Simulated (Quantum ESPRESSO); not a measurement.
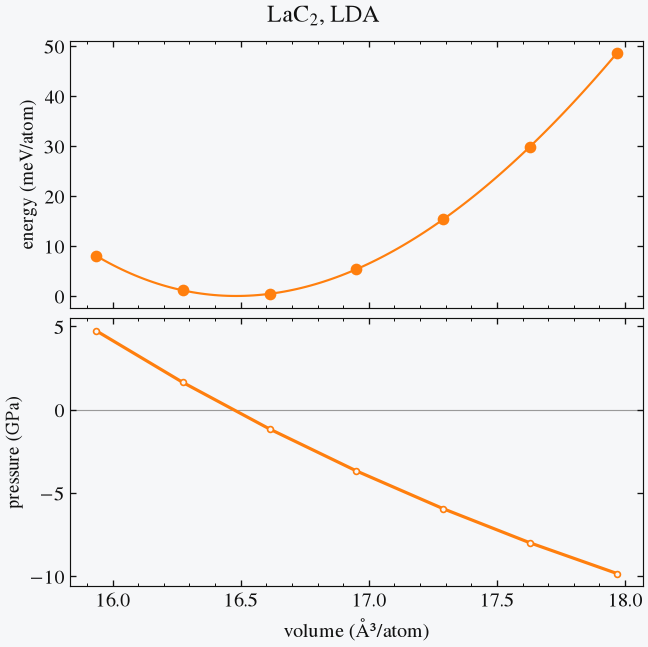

Plotted: energy and pressure against volume for LaC₂, space group I4/mmm (No. 139).

Cell as given: a = 4.305 Å, b = 4.305 Å, c = 4.305 Å, α = 125.63°, β = 125.63°, γ = 80.50°; 3 atoms.

Computed with Quantum ESPRESSO 7.5: plane-wave DFT, no spin polarisation; energies at scaled volumes of the given cell, shape and fractions fixed, counted from the fit's minimum, third-order Birch-Murnaghan fit. Level: LDA.

```csv
setting,value
k mesh,10×10×10
occupations,Fermi–Dirac
smearing width,0.05 eV
potentials,GBRV 1.5 LDA
wave cutoff,612.3 eV
density cutoff,4898 eV
```

**What equilibrium volume and bulk modulus follow from the curve?**

A third-order Birch–Murnaghan fit gives V0 = 16.48 Å³/atom, B0 = 134 GPa and B′ = 4.1.

**How does the pressure vary with volume?**

It falls from 4.75 GPa at volume 15.93 Å³/atom to −9.84 GPa at 17.97 Å³/atom, and changes sign near 16.47 Å³/atom.

Note: the atomic fractions, and in a volume scan the shape, are frozen while scaling, which makes layered, chain and framework solids too stiff.

The LDA equation of state behind this (3 atoms in its input) needed 4 min on 2 MPI ranks of Arm Neoverse V2. Launch command: `OMP_NUM_THREADS=1 mpirun -n 2 pw.x -nk 2 -in pw.in > pw.out`. The host was shared, so the time is rough.
